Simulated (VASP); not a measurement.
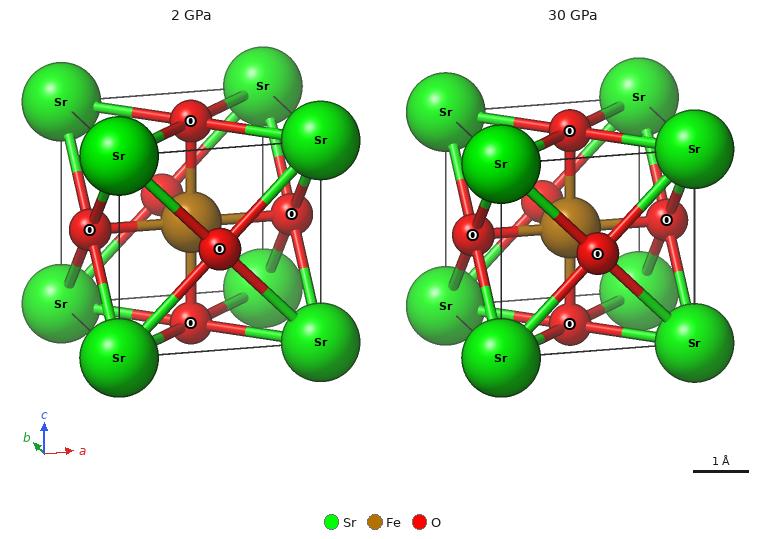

A crystal of SrFeO₃ (set up in Pm-3m), relaxed (cell and atoms) at several target pressures. The picture shows the first and the last member. Style: ball-and-stick. Shown: the cell of the calculation, slightly off an axis.

Computed with VASP 6.6.1: PBE, VASP PAW PBE potentials, recommended. Set-up: plane-wave cutoff 600 eV; k-point mesh 5 × 5 × 5; occupations fermi-dirac; smearing width 0.05 eV; collinear spin.

```json
{"pressure (GPa)": "2", "volume (Å³/atom)": "11.164", "a (Å)": "3.822"}
{"pressure (GPa)": "5", "volume (Å³/atom)": "10.977", "a (Å)": "3.800"}
{"pressure (GPa)": "10", "volume (Å³/atom)": "?", "a (Å)": "?"}
{"pressure (GPa)": "20", "volume (Å³/atom)": "10.243", "a (Å)": "3.714"}
{"pressure (GPa)": "30", "volume (Å³/atom)": "9.867", "a (Å)": "3.668"}
```

**One row is withheld. What does the calculation give there?**

A parabola through three neighbouring rows (2, 5, 20) gives, with Lagrange weights, (−0.9259)(11.164) + (1.7778)(10.977) + (0.1481)(10.243) = 10.695 Å³/atom. The calculation gives 10.703 Å³/atom (a = 3.768 Å). The estimate is 0.008 Å³/atom too low. From the first member to the last: Fe–Sr 3.310 → 3.176 Å, O–Sr 2.702 → 2.593 Å, Fe–O 1.911 → 1.834 Å.

The whole series:

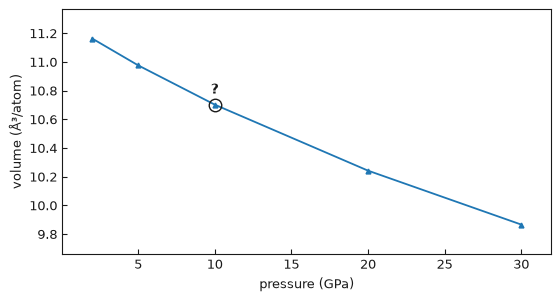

Cost: 5 timed runs behind this (PBE cell relaxation; inputs of 5 atoms) took 49 s to 1.9 min of wall time each (median 59 s), on one MPI rank of Intel Xeon 6975P-C (Granite Rapids). Launch command: `mpirun -np 1 vasp_std > vasp.out`. The hosts were shared, so the times are rough.
